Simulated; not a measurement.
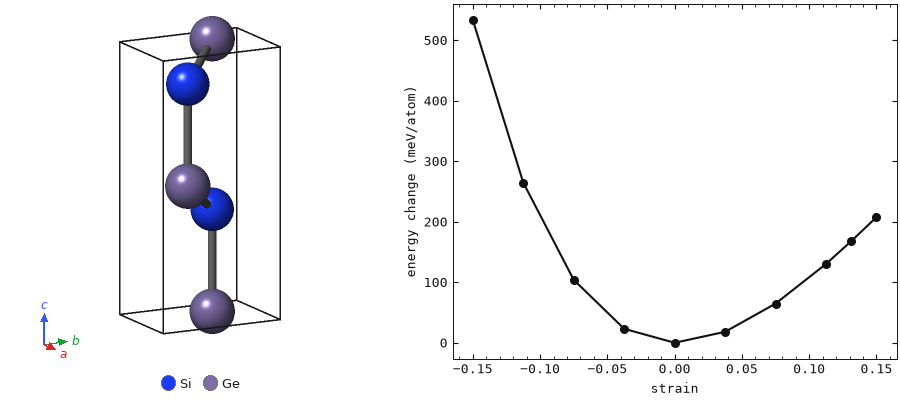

Plotted: energy change against strain for SiGe, space group P6_3mc (No. 186). The cell is drawn beside the plot.

Structure:
```
CELL_PARAMETERS angstrom
3.90060 0.00000 0.00000
-1.95030 3.37802 0.00000
0.00000 0.00000 6.44339
ATOMIC_POSITIONS crystal
Si 0.66667 0.33333 0.87455
Si 0.33333 0.66667 0.37455
Ge 0.66667 0.33333 0.50045
Ge 0.33333 0.66667 0.00045
```

Computed with an electronic-structure code: homogeneous strain of a crystal along one Voigt pattern with engineering shear, fractional coordinates fixed, by plane-wave density functional theory with PAW datasets, free energies less that of the undisturbed cell, pressure positive in compression; scalar-relativistic. Level: PBEsol, no spin polarisation.

wave cutoff 420 eV; k mesh 12×12×6; occupations Gaussian; smearing width 0.03 eV; k shift (0, 0, 0) (mesh steps); start relaxed; strain pattern (0, 0, 1, 0, 0, 0) (xx yy zz yz xz xy with engineering shear).

From this curve and the settings, what does the calculation give for the tensile stress summed over the strain pattern, pressure and gap on the k mesh at the same points?

The tensile stress summed over the strain pattern rises from −67.2 GPa at strain −0.1500 to 16.3 GPa at 0.1500, and changes sign near 0.000. The pressure falls from 24.5 GPa at strain −0.1500 to −6.5 GPa at 0.1500, and changes sign near 0.000. The gap on the k mesh is closed at 6 of the 10 points and is largest, 0.347 eV, at 0.0000.

| strain | tensile stress summed over the strain pattern (GPa) | pressure (GPa) | gap on the k mesh (eV) |
| --- | --- | --- | --- |
| −0.1500 | −67.2 | 24.5 | 0.000 |
| −0.1125 | −42.3 | 15.4 | 0.000 |
| −0.0750 | −23.5 | 8.6 | 0.000 |
| −0.0375 | −9.8 | 3.6 | 0.089 |
| 0.0000 | 0.0 | 0.0 | 0.347 |
| 0.0375 | 6.9 | −2.6 | 0.319 |
| 0.0750 | 11.6 | −4.4 | 0.175 |
| 0.1125 | 14.6 | −5.6 | 0.000 |
| 0.1312 | 15.6 | −6.1 | 0.000 |
| 0.1500 | 16.3 | −6.5 | 0.000 |

Note: gap closes along the scan on a mesh chosen for the insulator; narrow smearing for a metal.

Time and hardware: 10 of the runs behind this (PBEsol single point; inputs of 4 atoms) needed 8.5 to 12 s of wall time each (median 11 s), on 1 to 2 threads of Intel Xeon Platinum 8259CL (Skylake/Cascade Lake) or Intel Xeon at 2.7 GHz. Launch command of the longest: `dft run input.yaml --threads 1 --pin off --max-ram 2560MiB --backend cpu --events-out ev --progress --plain --runs-dir out`. The hosts were shared with other jobs. The program was a development build.
